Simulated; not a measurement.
Read the following structure.

```xyz
4
Lattice="3.4758 0.0000 0.0000 0.0000 3.4758 0.0000 0.0000 0.0000 4.5468" Properties=species:S:1:pos:R:3 pbc="T T T"
Hf    0.0000    0.0000    0.0000
N     0.0000    1.7379    1.1367
Hf    1.7379    1.7379    2.2734
N     1.7379    0.0000    3.4101
```

> What does this file describe?

Composition: HfN. It belongs to space group I-4m2 (No. 119) and has a body-centred tetragonal lattice. Cell content 2 Hf, 2 N; Z = 2. The neighbours of Hf are four N in a tetrahedral arrangement at 2.08 Å. The neighbours of N are four Hf in a tetrahedral arrangement at 2.08 Å. Some metal-metal contacts may not be counted. The bonds build a three-dimensional framework.

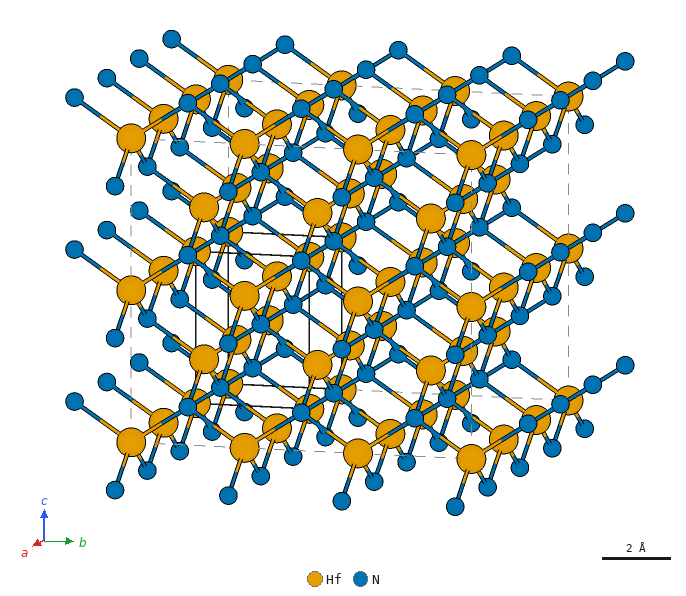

We look at a ball-and-stick model of the crystal slightly off an axis. The picture spans 3×3×2 cells, one conventional unit cell being drawn with solid lines. Some neighbours outside the box are added. Colours: hafnium orange, nitrogen blue.

Origin of the cell: a structure listed in the Materials Project. The cell was then strained or its atoms displaced on purpose. It was run through an electronic-structure code as a DFT input.

At this level of theory the cell isn't at rest (compressed, at 17 GPa), so its distances can differ from those at equilibrium, the more so the softer the solid.

Cost: the PBE single point behind this (2 atoms in its input) took 58 s of wall time on one thread of Arm Neoverse V2, with a peak memory of 0.69 GiB. Launch command: `dft run input.yaml --threads 1 --pin off --max-ram 2560MiB --backend cpu --events-out ev --progress --plain --runs-dir out`. The host was shared, and the program was a development build.
